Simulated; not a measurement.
## Electronic structure of LaH3 in real space

The calculation's input:

```
crystal:
  lattice:
    - [0.0, 2.7295965614, 2.7295965614]
    - [2.7295965614, 0.0, 2.7295965614]
    - [2.7295965614, 2.7295965614, 0.0]
  atoms:
    - { symbol: La, position: [0.0, 0.0, 0.0] }
    - { symbol: H, position: [0.25, 0.25, 0.25] }
    - { symbol: H, position: [0.75, 0.75, 0.75] }
    - { symbol: H, position: [0.5, 0.5, 0.5] }
hamiltonian:
  xc: pbe
  pseudopotentials: { kind: paw }
kpoints:
  mp_grid: { grid: [8, 8, 8] }
scf:
  occupations: { method: fermi_dirac, width: 0.05 }
output:
  forces: true
  stress: true
  eigenvalues: true
  write_density: true
  write_potential: true
  elf: true
  volumetric_format: npy
```

Run with:

```sh
dft run input.yaml --threads 2 --pin off --max-ram 5120MiB --backend cpu --events-out ev --progress --plain --runs-dir out
```

Below, planes, directions and counts refer to the conventional cell (a = 5.46 Å, b = 5.46 Å, c = 5.46 Å, α = 90.00°, β = 90.00°, γ = 90.00°).

Space group Fm-3m; a structure from a database of computed crystals, not necessarily the ambient phase; computed pressure about 5 GPa in this cell.

Computed with Kohn-Sham DFT of a periodic cell, PBE, built-in PAW.

In a PAW calculation such maps are meaningful between the atoms, not at the nuclei.

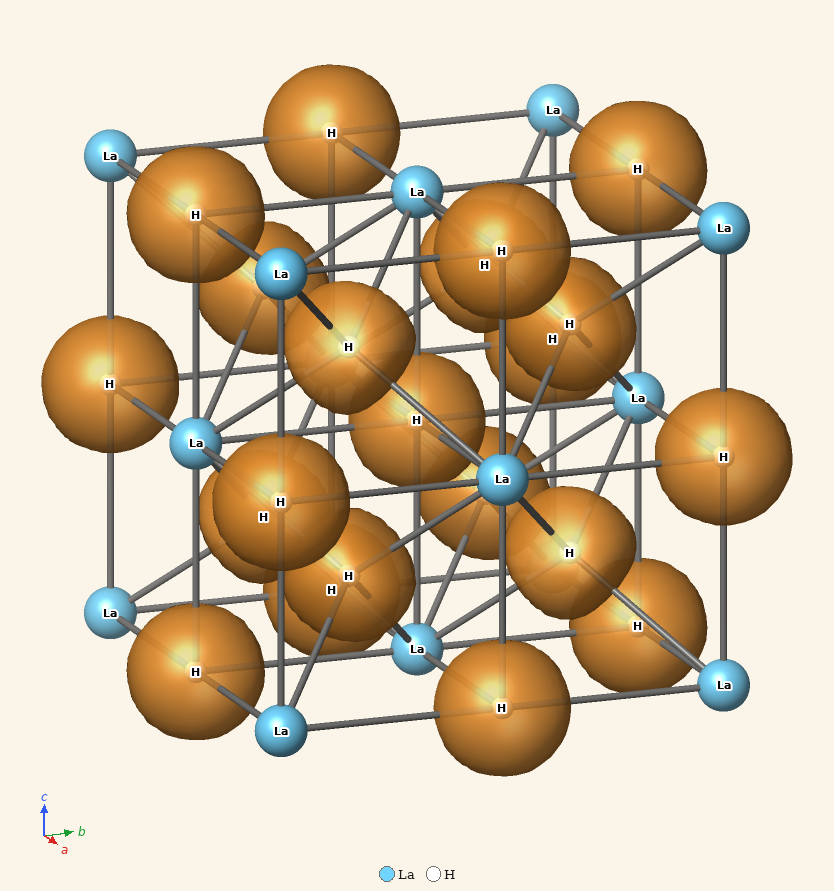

Figure 1. Isosurface of the ELF at 0.75 (orange), seen slightly off an axis. Only the valence region is drawn (cores and ρ < 0.01 e/Å³ removed). Sticks mark near contacts.

**Identify the bonds, lone pairs and shells in this picture.**

At this value the surface marks out twelve regions around hydrogen nuclei, counted in one cell of 16 atoms. Any copies at cell faces, edges or corners count once. Along the contacts the grid gives the following. La–H (2.36 Å): the ELF climbs to about 1 towards the hydrogen: an ionic contact to a hydride ion. La–H (2.73 Å): the ELF climbs to about 1 towards the hydrogen: an ionic contact to a hydride ion.

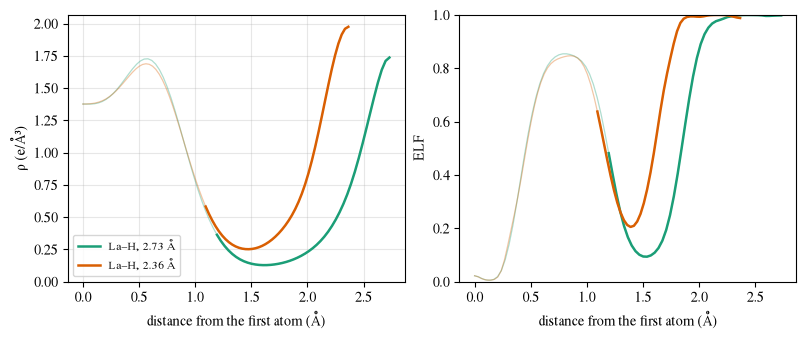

Figure 2. Valence pseudo-density and ELF along straight lines between neighbouring atoms. Thin, pale parts lie inside the atomic spheres.

**What kind of bonding do the profiles show?**

La–H (2.73 Å): ρ at the midpoint is about 0.19 e/Å³; the ELF climbs to about 1 towards the hydrogen (an ionic contact to a hydride ion).
La–H (2.36 Å): ρ at the midpoint is about 0.43 e/Å³; the ELF climbs to about 1 towards the hydrogen: an ionic contact to a hydride ion.

Run time: the PBE single point behind this (4 atoms in its input) needed 0.9 s on 2 threads of Arm Neoverse V1, with a peak memory of 0.3 GiB. The host was shared, so the time is rough. The program was a development build.
